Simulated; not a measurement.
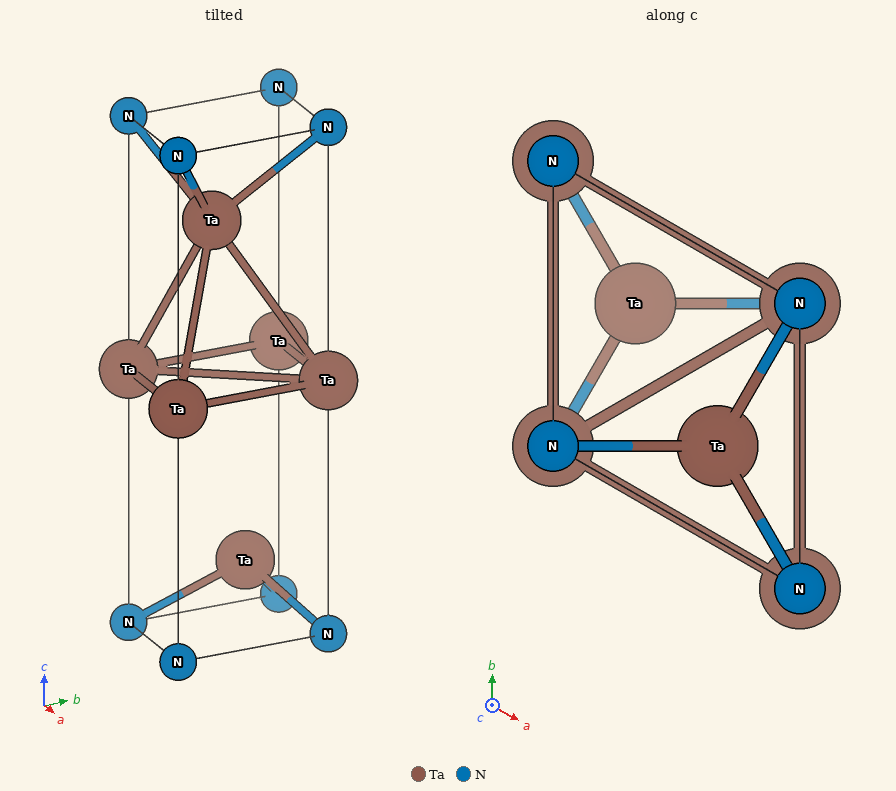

Ball-and-stick drawing of the structure, looking slightly off an axis and along the c axis. The lines enclose the conventional unit cell; boundary atoms appear with their images.

Ta3N, space group P3m1 (No. 156), a = 3.00 Å, b = 3.00 Å, c = 7.45 Å, α = 90.00°, β = 90.00°, γ = 120.00°.

Theory: DFT PBEsol, scalar-relativistic, plane waves, PAW. Numerical settings: a kinetic-energy cutoff of 420 eV, an 18×18×8 k-point grid, Gaussian smearing of 0.15 eV, no spin polarisation.

What does the calculation say: metal or gapped?

Answer. No gap: in this calculation bands cross the Fermi level.

What is the pressure at this volume?

Answer. The computed pressure is 25.3 GPa (compressed: it would expand). The stress isn't hydrostatic: its largest component is 30.2 GPa in size.

Source of the structure: a structure listed in the Materials Project. The cell was then strained or its atoms displaced on purpose. A calculation with the program used it as input.

At this level of theory the cell isn't at rest (compressed, at 25 GPa and forces up to 8.8 eV/Å), so its distances can differ from those at equilibrium, the more so the softer the solid.

Cost: the PBEsol single point behind this (4 atoms in its input) took 27 s of wall time on one thread of Arm Neoverse V2, with a peak memory of 0.55 GiB. Command: `dft run input.yaml --threads 1 --pin off --max-ram 2560MiB --backend cpu --events-out ev --progress --plain --runs-dir out`. The host was shared, so the time is rough. The program was a development build.
